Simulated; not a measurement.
# Run report: AlAs, single-point calculation

System: AlAs (slab, 6 atoms in the cell).
Method: DFT PBEsol, scalar-relativistic, plane waves, PAW, no spin polarisation.

The structure derives from an entry of the Crystallography Open Database. It belongs to a series of runs on one base structure; here: the substrate alone at its places in the stack. Figures and captions count atoms from 1; the log counts them from 0 in places.

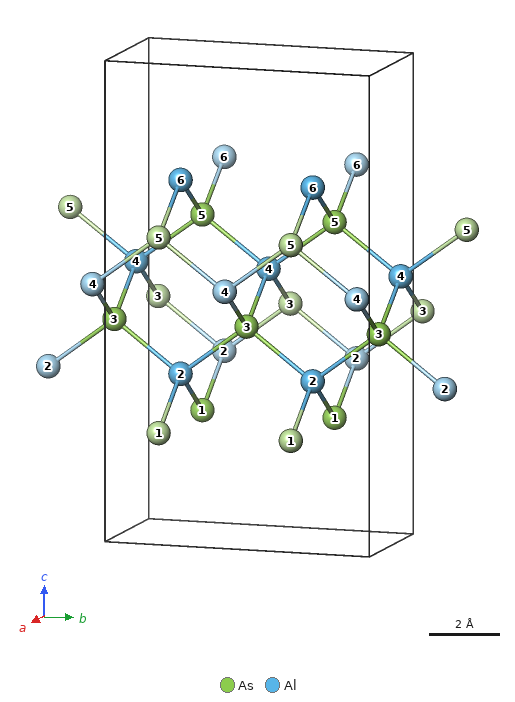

*The input geometry (ball-and-stick view of the 1 × 2 repeat of the cell, with the vacuum cut short, seen slightly off an axis; neighbours outside the cell are drawn fainter; atoms are numbered from 1 in the order of the input). An atom can appear more than once, as a periodic image.*

Key numbers

| quantity | value |
| --- | --- |
| outcome | converged |
| electrons treated | 54 |
| free energy | −16011.2673 eV |
| work function, top face | 4.48 eV |
| work function, bottom face | 6.05 eV |
| Fermi energy | −1.992 eV |
| gap on the k-point mesh | none (metallic) |
| work function (upper face) | 4.48 eV |
| largest force (length of the vector) | 0.321 eV/Å |
| hardware | 4 threads of Arm Neoverse V1, 24 GiB of memory available, shared host |
| wall time | 13 s (CPU time 50 s) |
| peak memory | 0.85 GiB |

Input
```yaml
crystal:
  lattice:
    - [4.0125456545, 0.0, 0.0]
    - [0.0, 4.0125456545, 0.0]
    - [0.0, 0.0, 30.8805551726]
  atoms:
    - { symbol: As, position: [0.2857075326, 0.5, 0.2629258426] }
    - { symbol: Al, position: [0.78576818, 0.5, 0.3082667942] }
    - { symbol: As, position: [0.7857594075, 0.0, 0.356591598] }
    - { symbol: Al, position: [0.2857595181, 0.0, 0.4005072081] }
    - { symbol: As, position: [0.2853013012, 0.5, 0.4482868643] }
    - { symbol: Al, position: [0.7852572277, 0.5, 0.4919792581] }
basis:
  ecutwfc: 420
kpoints:
  mp_grid: { grid: [9, 9, 1] }
hamiltonian:
  xc: pbesol
scf:
  occupations: { method: gaussian, width: 0.1 }
output:
  forces: true
  stress: true
  eigenvalues: true
efield:
  axis: 3
  dipole_correction: true
  ramp_width: 0.04
```

Launched with:
```bash
dft run input.yaml --threads 4 --pin off --max-ram 10240MiB --backend cpu --events-out ev --progress --plain --runs-dir out
```

Output
```
Engine: dft, aarch64-unknown-linux-gnu
Pseudopotentials: kind: paw
Pseudopotential: As, paw, valence charge 15, recommended cutoff 420 eV (normal), As.paw
Pseudopotential: Al, paw, valence charge 3, recommended cutoff 420 eV (normal), Al.paw
Functional definition: PBEsol
  exchange = pbesol_x
  correlation = pbesol_c
Crystal: 6 atoms, lattice volume = 497.193 Å³
Basis set: ecut = 420 eV, 9711 PW (Γ), exchange–correlation on 54×54×432 points (8 copies of the dense FFT grid, shifted against one another)
Bands: 33, of which v1, the nominal top of the filled ones, is band 27 counted from 1 (26 counted from 0)
Symmetry: 2 space group operations
Space group: Pm (ITA 6), of the structure as read, at distance tolerance 7.9e-5 Å
k-points: 25 of 81 (time reversal used)
Non-local potential: As, projectors of the file, l = 0: 2, l = 1: 2, l = 2: 3, l = 3: 1
Non-local potential: Al, projectors of the file, l = 0: 2, l = 1: 2, l = 2: 1
PAW form: soft (Blöchl's): semilocal exchange-correlation on the pseudo side does not see the compensation charge
PAW frozen core: As, regenerated for the run's functional, and the local potential with it (the file was generated under x = pbe(κ = 0.804, μ = 0.2195149727645171), c = pbe(β = 0.06672455060314922))
PAW frozen core: Al, regenerated for the run's functional, and the local potential with it (the file was generated under x = pbe(κ = 0.804, μ = 0.2195149727645171), c = pbe(β = 0.06672455060314922))
PAW one-centre angular grid: As, 590 points (default); XC on 64 Gauss nodes
PAW one-centre angular grid: Al, 110 points (default); XC on 64 Gauss nodes
Initial density: superposition of atomic densities (neutral atoms: chi_scale 0, normalization atom), corrected by the library's trained network
Initial wavefunctions: pseudopotential atomic-orbital guess
Functional: x = pbesol(κ = 0.804, μ = 0.12345679012345678), c = pbesol(β = 0.046)
SCF iter   1: F=—  HF=-16011.412151 eV  |F-HF|=—  |Δ(HF+E_count)|=         —  Δρ=5.77e-3  dr2=5.42e0  ethr=1.77e-3  p=0.093 e·Å  D=3.40e-2 V/Å  ΔV_dip=-1.05 eV  dr2_dipole=1.91e0  V_vac-E_F(+/−)=4.71/5.76 eV  ⟨swp⟩=9.1  Hψ=4078  notcnv=0
efield: sawtooth ramp at fractional position 0.8575 (placed from the atoms, in the widest stretch of the axis that holds none; the zero of the levels goes with the place), width 0.0400; the density the first Hamiltonian is built on has a dipole p = 0.093 e·Å; the dipole correction subtracts the counter field D = 3.40e-2 V/Å, which shifts the + side's vacuum level by -1.05 eV against the − side's; the planar-averaged density in the ramp window peaks in size at 1.0e-7 e/Å³
preconditioner: auto → LDOS  [metal: Δε(μ)=0.032 eV  Ē_g=7.354 eV  σ=0.100 eV  W_gap=0.18  n_scr=62 (ndim 8)  ℏωp=8.2 eV  f_vac=0.650  D(μ)=3.89/eV (n_scr^D=10)  β→1.0]
SCF iter   2: F=—  HF=-16011.279291 eV  |F-HF|=—  |Δ(HF+E_count)|=   1.33e-1  Δρ=1.77e-3  dr2=1.93e-1  ethr=1.77e-3  p=0.148 e·Å  D=5.40e-2 V/Å  ΔV_dip=-1.67 eV  dr2_dipole=5.16e-2  V_vac-E_F(+/−)=4.54/6.21 eV  ⟨swp⟩=2.8  Hψ=1144  notcnv=0  defer=25
SCF iter   3: F=—  HF=-16011.269456 eV  |F-HF|=—  |Δ(HF+E_count)|=   9.83e-3  Δρ=8.06e-4  dr2=1.33e-2  ethr=3.58e-4  p=0.136 e·Å  D=4.96e-2 V/Å  ΔV_dip=-1.53 eV  dr2_dipole=8.02e-5  V_vac-E_F(+/−)=4.54/6.07 eV  ⟨swp⟩=2.0  Hψ=1004  notcnv=0  defer=26
SCF iter   4: F=—  HF=-16011.267783 eV  |F-HF|=—  |Δ(HF+E_count)|=   1.67e-3  Δρ=2.95e-4  dr2=4.57e-3  ethr=2.46e-5  p=0.136 e·Å  D=4.96e-2 V/Å  ΔV_dip=-1.53 eV  dr2_dipole=4.85e-4  V_vac-E_F(+/−)=4.53/6.06 eV  ⟨swp⟩=2.0  Hψ=1048  notcnv=0  defer=26
SCF iter   5: F=—  HF=-16011.267512 eV  |F-HF|=—  |Δ(HF+E_count)|=   2.71e-4  Δρ=2.13e-4  dr2=1.97e-3  ethr=8.46e-6  p=0.138 e·Å  D=5.01e-2 V/Å  ΔV_dip=-1.55 eV  dr2_dipole=3.95e-4  V_vac-E_F(+/−)=4.51/6.06 eV  ⟨swp⟩=2.2  Hψ=1041  notcnv=0  defer=26
SCF iter   6: F=—  HF=-16011.267305 eV  |F-HF|=—  |Δ(HF+E_count)|=   2.07e-4  Δρ=1.10e-4  dr2=5.17e-4  ethr=3.65e-6  p=0.139 e·Å  D=5.05e-2 V/Å  ΔV_dip=-1.56 eV  dr2_dipole=1.42e-4  V_vac-E_F(+/−)=4.49/6.05 eV  ⟨swp⟩=2.8  Hψ=1233  notcnv=0  defer=26
SCF iter   7: F=—  HF=-16011.267258 eV  |F-HF|=—  |Δ(HF+E_count)|=   4.73e-5  Δρ=4.48e-5  dr2=4.94e-5  ethr=9.57e-7  p=0.140 e·Å  D=5.08e-2 V/Å  ΔV_dip=-1.57 eV  dr2_dipole=1.50e-6  V_vac-E_F(+/−)=4.48/6.05 eV  ⟨swp⟩=1.8  Hψ=1049  notcnv=0  defer=26
SCF iter   8: F=—  HF=-16011.267305 eV  |F-HF|=—  |Δ(HF+E_count)|=   4.70e-5  Δρ=2.22e-5  dr2=6.05e-6  ethr=9.14e-8  p=0.140 e·Å  D=5.09e-2 V/Å  ΔV_dip=-1.57 eV  dr2_dipole=1.85e-7  V_vac-E_F(+/−)=4.48/6.05 eV  ⟨swp⟩=2.0  Hψ=1373  notcnv=0  defer=26
SCF iter   9: F=—  HF=-16011.267305 eV  |F-HF|=—  |Δ(HF+E_count)|=   2.83e-7  Δρ=4.61e-6  dr2=3.53e-7  ethr=1.12e-8  p=0.140 e·Å  D=5.09e-2 V/Å  ΔV_dip=-1.57 eV  dr2_dipole=2.61e-8  V_vac-E_F(+/−)=4.48/6.05 eV  ⟨swp⟩=2.0  Hψ=1054  notcnv=0  defer=26
SCF iter  10: F=-16011.267305 eV  HF=-16011.267305 eV  |F-HF|=3.67e-8  |Δ(HF+E_count)|=   2.17e-8  Δρ=1.42e-6  dr2=1.31e-8  ethr=1.85e-10  p=0.140 e·Å  D=5.10e-2 V/Å  ΔV_dip=-1.57 eV  dr2_dipole=6.13e-10  V_vac-E_F(+/−)=4.48/6.05 eV  ⟨swp⟩=14.6  Hψ=4057  notcnv=0
SCF 1 converged in 10 iterations: F = -16011.267305 eV  dr2 = 1.31e-8
  greatest PAW one-centre occupation: 0.999 electrons in one spin orbital (limit 2), on the As atom at site 0 (counted from 0), in its partial waves of l = 2
```

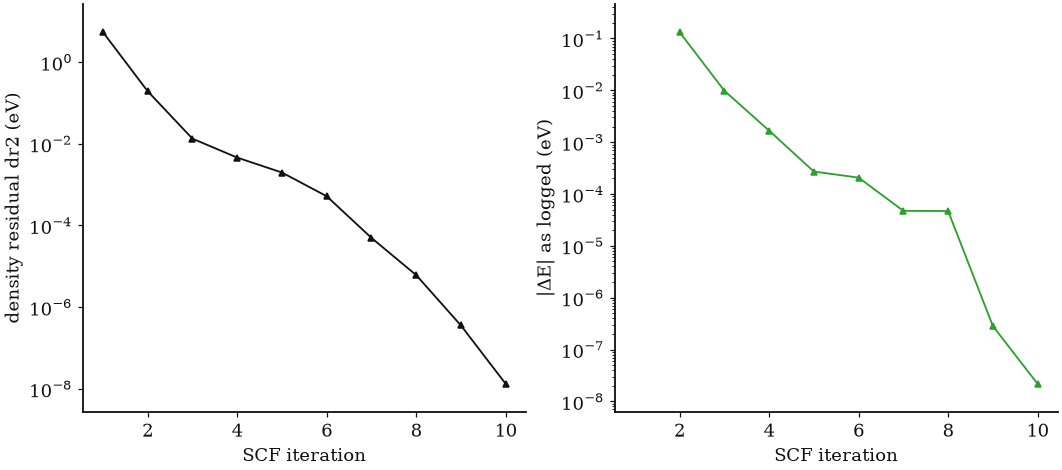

*Convergence of the self-consistent field: density residual dr2 and size of the energy change against the SCF iteration.*

The residual falls at every step.

```
SCF converged after 10 iterations
Free energy (F): -16011.267305 eV
Harris-Foulkes:  -16011.267305 eV  (|F-HF|=3.67e-8)
Internal energy: -16011.247455 eV  (E = F + TS)
E sigma→0 (E₀):  -16011.257380 eV
Entropy (-TS):   -0.019850 eV (-3.308 meV/atom)
Fermi energy:    -1.992080 eV
Dipole field:    D = 0.050980 V/Å  (p = 0.140075 e·Å, saw-weighted, corrected)
Work function:   Φ+ = 4.4775 eV   Φ− = 6.0517 eV
Levels:          The Fermi level and band energies are counted from a zero that moves with the ramp; work functions are not
--- Per-component energies (eV) ---
  E_band       = -1262.528178
  E_kinetic    = 372.318614
  E_local      = -51183.614728  (includes V_loc(G=0)·N_el)
  E_nonlocal   = -1972.980912
  E_hartree    = 25578.091171
  E_xc         = -348.962885
  E_vxc        = -318.201340  (∫ρ·V_xc dr)
  E_paw        = -6742.981170  (= ΣΔE_a)
  E_vpaw       = 682.567079  (= ΣTr[D̂ρ^β])
  E_aug_tail   = 0.000016  (compensation charges beyond the density's cutoff)
  E_efield     = 0.003570  (sawtooth field / dipole correction)
  E_vefield    = 1.208493  (∫n·V_field dr)
  E_ewald      = 18283.922164
  E_core_change = 2.956703  (= ΣΔE_core)
  E_smearing   = -0.019850  (= −TS)
  E_closure    = 0.000000  (closes the sum)
  Σ components = -16011.267305   (vs F -16011.267305, Δ=0.00e0)
--- Forces (eV/Å), atoms counted from 1 ---
  atom   1  As     0.00189523     0.00000000     0.08687688
  atom   2  Al    -0.00197914     0.00000000    -0.06179105
  atom   3  As    -0.00036021     0.00000000    -0.06110433
  atom   4  Al    -0.00054065     0.00000000    -0.05568300
  atom   5  As    -0.00054318     0.00000000    -0.22904748
  atom   6  Al     0.00152427     0.00000000     0.32075136
  max |Σ_I F_I| component: 3.67e-6 eV/Å
--- Stress (GPa, compression-positive) ---
        0.118925       0.000000       0.000508
        0.000000      -1.033019       0.000000
        0.000508       0.000000       0.147551
  P = ⅓ Tr σ = -0.2555 GPa (-2.555 kbar)
--- Band table (eV; the first three rows and the last of 25) ---
  k-point 0: bands = ["-37.2735", "-37.2731", "-37.2723", "-37.2433", "-37.2302", "-36.7326", "-36.7269", "-36.7193", "-36.7104", "-36.7041", "-36.5271", "-36.4767", "-36.4721", "-36.3361", "-36.3285", "-14.0803", "-13.1065", "-11.7502", "-7.3478", "-5.4389", "-4.4531", "-4.2455", "-3.4777", "-3.1446", "-3.1170", "-2.2883", "-1.7947", "-0.9522", "-0.6987", "-0.0186", "0.6384", "1.1106", "1.3804"]
  k-point 1: bands = ["-37.2735", "-37.2731", "-37.2723", "-37.2432", "-37.2302", "-36.7326", "-36.7269", "-36.7193", "-36.7103", "-36.7041", "-36.5270", "-36.4767", "-36.4722", "-36.3361", "-36.3285", "-14.0120", "-13.0598", "-11.7335", "-7.2885", "-5.6758", "-4.4617", "-4.3924", "-4.0357", "-3.4422", "-2.5712", "-2.2813", "-1.9990", "-1.1873", "-0.5045", "0.4607", "0.8036", "0.9540", "1.6887"]
  k-point 2: bands = ["-37.2734", "-37.2732", "-37.2723", "-37.2429", "-37.2303", "-36.7326", "-36.7268", "-36.7195", "-36.7099", "-36.7042", "-36.5267", "-36.4768", "-36.4722", "-36.3361", "-36.3285", "-13.8203", "-12.9395", "-11.6987", "-7.1686", "-6.3115", "-5.1333", "-4.4976", "-4.2227", "-3.3542", "-2.5075", "-2.2711", "-2.2382", "-1.5983", "-0.3721", "0.2564", "0.7556", "1.5525", "2.2959"]
  k-point 24: bands = ["-37.2734", "-37.2728", "-37.2727", "-37.2412", "-37.2308", "-36.7330", "-36.7256", "-36.7196", "-36.7088", "-36.7046", "-36.5258", "-36.4772", "-36.4723", "-36.3365", "-36.3275", "-12.7402", "-12.1661", "-11.0551", "-7.6751", "-7.3343", "-6.8439", "-5.3379", "-5.1012", "-4.6372", "-4.2927", "-2.7069", "-2.6613", "-2.0634", "-1.7676", "0.3610", "0.7538", "1.2980", "1.5866"]
```

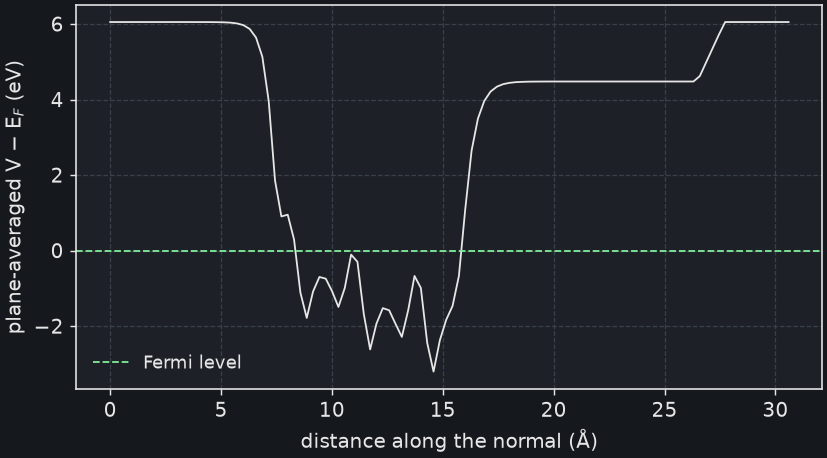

*Plane average of the electrostatic potential energy of an electron across the cell, from the Fermi level.*

The vacuum level lies 4.48 eV above the Fermi level on the upper side and 6.05 eV on the lower.

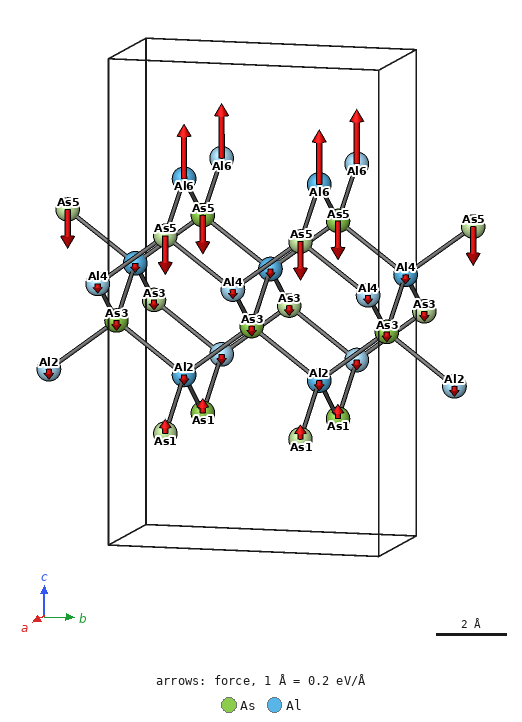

*Forces on the atoms as red arrows (ball-and-stick view of the 1 × 2 repeat of the cell, with the vacuum cut short, seen slightly off an axis; neighbours outside the cell are drawn fainter; atoms are numbered from 1 in the order of the input).*

The largest act on Al6 (0.32 eV/Å); As5 (0.23 eV/Å). The geometry is not a stationary point of this energy.
